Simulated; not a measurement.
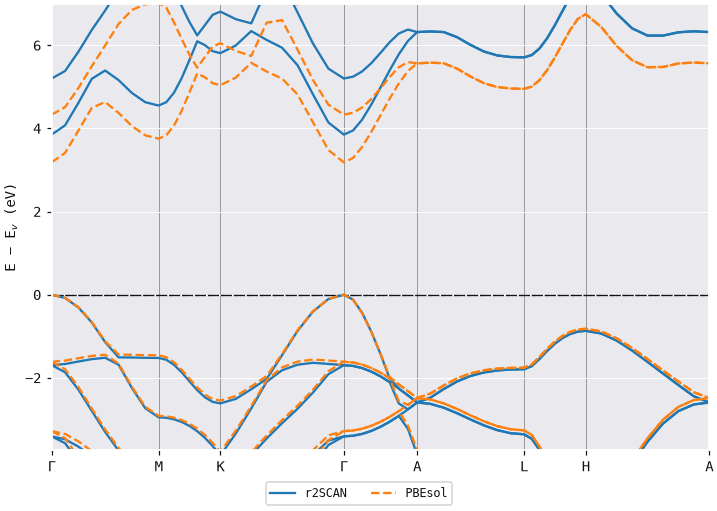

Band structures of AlN, space group P6_3/mmc, 4 atoms in the cell (a = 3.312 Å, c = 4.188 Å (hexagonal axes)), by two methods on the same cell. Each is counted from its own valence-band top.

How do the methods compare?

Answer. r2SCAN gives a gap of 3.85 eV along the path and PBEsol gives a gap of 3.19 eV along the path. Over the top 3 filled bands the two differ by 0.07 eV on average.

Settings. r2SCAN: all-electron LAPW, no spin polarisation, no spin-orbit coupling, 9×9×7 k mesh, Fermi-Dirac smearing of 0.05 eV. PBEsol: all-electron LAPW, no spin polarisation, no spin-orbit coupling, 9×9×7 k mesh, Fermi-Dirac smearing of 0.05 eV.

The cell is at −5 GPa in r2SCAN and −3 GPa in PBEsol. LDA, GGA and most meta-GGA functionals understate gaps. The usual form of AlN is wurtzite.

Wall-clock times with 4 atoms in the input: PBEsol band structure, 6.7 s; r2SCAN band structure, 7.8 s. They ran on 2 threads of Intel Xeon Platinum 8488C (Sapphire Rapids). Each time covers all that its run computed. The hosts were shared, and the program was a development build.
